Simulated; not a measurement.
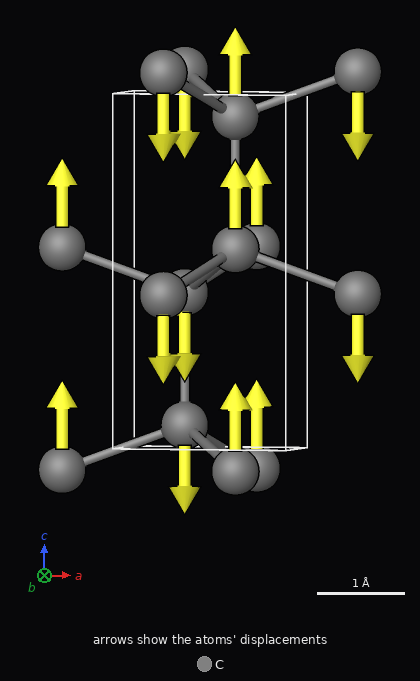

Normal modes of solid C relaxed at 35 GPa, space group P6₃/mmc (No. 194), at the zone centre. The optical levels lie at 533 (×2), 1154, 1281 (×2), 1291, 1361, 1388 (×2) cm⁻¹. One mode is drawn. The yellow arrows give the relative displacements of the atoms. Style: ball-and-stick. Shown: the cell of the calculation, from a free direction.

Theory: DFT PBE, scalar-relativistic, plane waves, PAW. (plane-wave cutoff 420 eV; k-point mesh 12 × 12 × 6; occupations fixed; target pressure 35 GPa; no spin polarisation)

Frequencies are those without the non-analytic (LO–TO) term.

**Which of these frequencies is the drawn mode's?**

The level at 1291 cm⁻¹. This is the B₁g mode, optical level 4 of 6, counted from below, silent by symmetry (neither infrared- nor Raman-active). All motion is along c; atoms of one kind move against one another, with no net shift of their sublattice; it mainly bends the C–C bonds.

The PBE phonon run behind this needed 21 s of wall time on one thread of AMD EPYC 9R45 (Zen 5), with a peak memory of 0.64 GiB. The host was shared with other jobs. The program was a development build.
